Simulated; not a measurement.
System: Al.

```
Al
1.0
     2.81246    0.00000    0.00000
     0.00000    4.87132    0.00000
     0.00000    0.00000    4.86685
Al
4
Direct
  0.00000 0.18720 0.75000
  0.50000 0.68720 0.75000
  0.50000 0.31280 0.25000
  0.00000 0.81280 0.25000
```

Space group Cmcm; a structure from a database of computed crystals, not necessarily the ambient phase; changed on purpose from its base cell (atom 1 (Al) moved by (+0.200, +0.000) A along y and z); computed pressure about −4 GPa in this cell.

Level of theory: DFT PBEsol+D3(BJ), scalar-relativistic, plane waves, PAW.

Question: What can the converged valence pseudo-density and electron localisation function tell about the bonding?

Answer: Al–Al (2.81 Å): ρ at the midpoint is about 0.21 e/Å³; the ELF peaks at about 0.65 between the atoms.

Question: Does the calculation give a band gap?

Answer: It has no gap at the Fermi level at this level of theory.

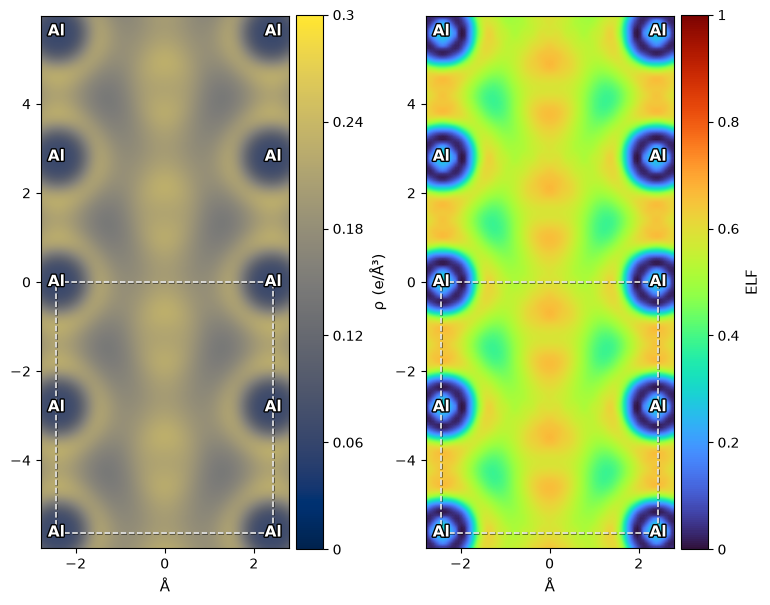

Computed valence pseudo-density and electron localisation function on the (110) plane of the conventional cell, in this order. Atoms just off the plane (Al, 0.9 Å away) can leave unmarked features too.

In a PAW calculation such maps are meaningful between the atoms, not at the nuclei.

The PBEsol+D3(BJ) single point behind this (2 atoms in its input) took 10 s (wall time) on one thread of Arm Neoverse V2, with a peak memory of 0.4 GiB. Launch command: `dft run input.yaml --threads 1 --pin off --max-ram 2560MiB --backend cpu --events-out ev --progress --plain --runs-dir out`. The host was shared, and the program was a development build.
